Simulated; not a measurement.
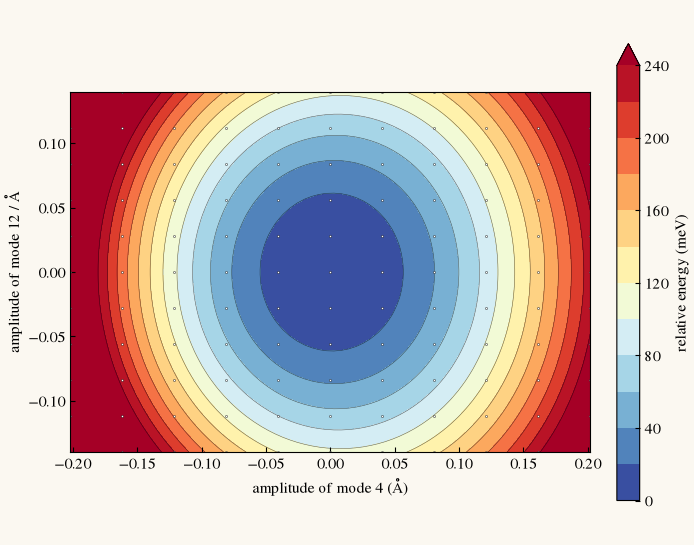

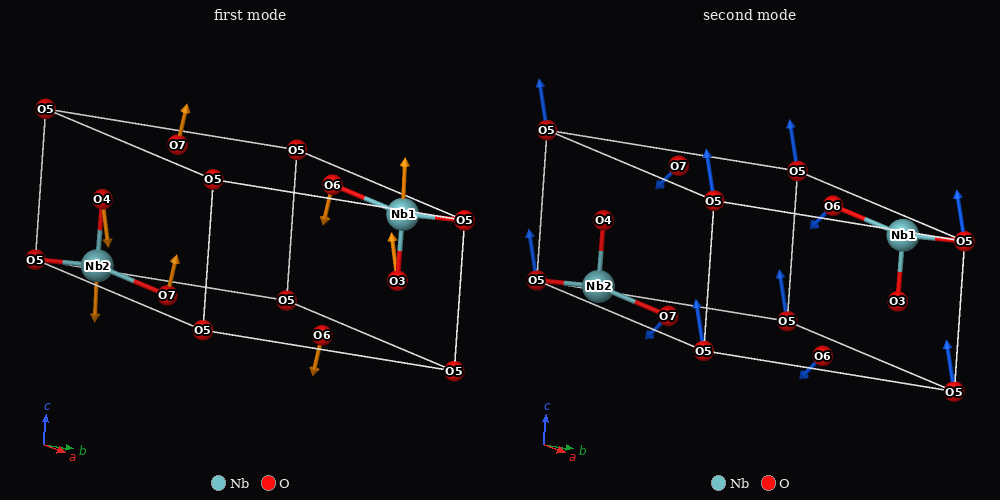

Energy landscape of Nb₂O₅ (C2/m, No. 12; 7 atoms in the cell). The energy is mapped over two normal modes frozen in (zone-centre modes of the 7-atom cell of this scan). The first coordinate is: amplitude of mode 4 (122 cm⁻¹), largest displacement; the second: amplitude of mode 12 (294 cm⁻¹), largest displacement. Nothing is relaxed (the cell and all other modes fixed). The grid has 11 × 11 points; 66 points were computed and 55 follow by symmetry. Points are written as (first, second). Energies are in meV per cell, from the lowest grid point. Method: DFT PBE, scalar-relativistic, plane waves, PAW. Settings: cutoff 520 eV, k-mesh 8×8×8, gaussian smearing 0.05 eV, no spin polarisation.

In the figure: filled contours, dots at the grid points, one colour for all values above the top of the scale. Between grid points the surface is interpolated. The second picture is the structure at the lowest point

Question: Describe this landscape.

Answer: The lowest grid point is at (0.000 Å, 0.000 Å). It is the only kind of minimum in the scanned range. The highest grid point, (−0.202 Å, −0.140 Å), lies 430 meV above the lowest. The gap on the k-mesh is 2.4 eV at the lowest point and runs from 2.2 to 2.4 eV over the map.

The whole map (66 points run) took 17 min on 4 threads of Arm Neoverse V2, on a shared host.

PAW datasets: the set soft_1.
